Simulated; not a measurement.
The input:

```yaml
crystal:
  lattice:
    - [4.032, 0.0, 0.0]
    - [0.0, 4.032, 0.0]
    - [0.0, 0.0, 4.032]
  atoms:
    - { symbol: Tl, position: [0.5, 0.5, 0.5] }
    - { symbol: Sr, position: [0.0, 0.0, 0.0] }
hamiltonian:
  xc: r2scan
  pseudopotentials: { kind: paw }
kpoints:
  mp_grid: { grid: [7, 7, 7] }
  band_path:
    path:
      - [[0.0, 0.0, 0.0], [0.0, 0.5, 0.0], [0.5, 0.5, 0.0], [0.0, 0.0, 0.0], [0.5, 0.5, 0.5], [0.0, 0.5, 0.0]]
      - [[0.5, 0.5, 0.0], [0.5, 0.5, 0.5]]
    npoints: 14
scf:
  occupations: { method: fermi_dirac, width: 0.05 }
  n_extra_bands: 6
output:
  forces: true
  stress: true
  eigenvalues: true
  fatbands: false
```

System: CsCl-type SrTl, space group Pm-3m (No. 221), 2 atoms in the cell.

Level of theory: r2SCAN, built-in PAW, no spin polarisation, no spin-orbit coupling, 7×7×7 k mesh, 500 eV cutoff, Fermi-Dirac smearing of 0.05 eV.

Predict the main features of the band structure. The path is Γ–X–M–Γ–R–X|M–R.

A metal: 3 bands cross the Fermi level along this path. Bands cross the Fermi level on every line of the path. At X the nearest levels lie 2.95 eV below and 1.88 eV above the Fermi level.

Spin-orbit coupling is left out, which matters for Tl. The PAW data sets were made with another functional.

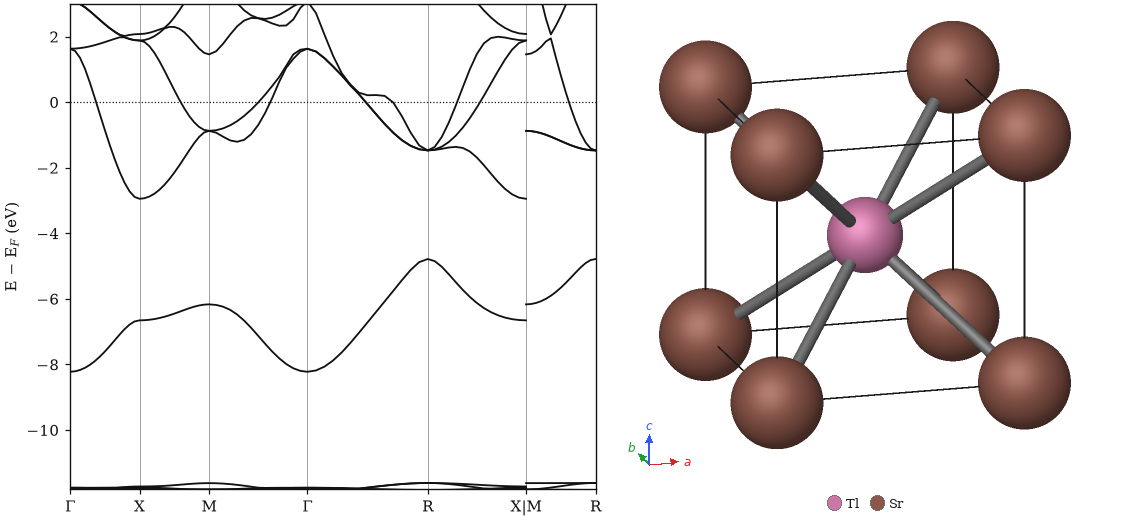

Band structure, beside the structure. Energies are counted from the Fermi level.

The r2SCAN band structure behind this (2 atoms in its input) took 5.9 s of wall time on 2 threads of Intel Xeon at 2.7 GHz, with a peak memory of 0.46 GiB. The command was `dft run input.yaml --threads 2 --pin off --max-ram 5632MiB --backend cpu --events-out ev --progress --plain --runs-dir out`. The host was shared with other jobs. The program was a development build.
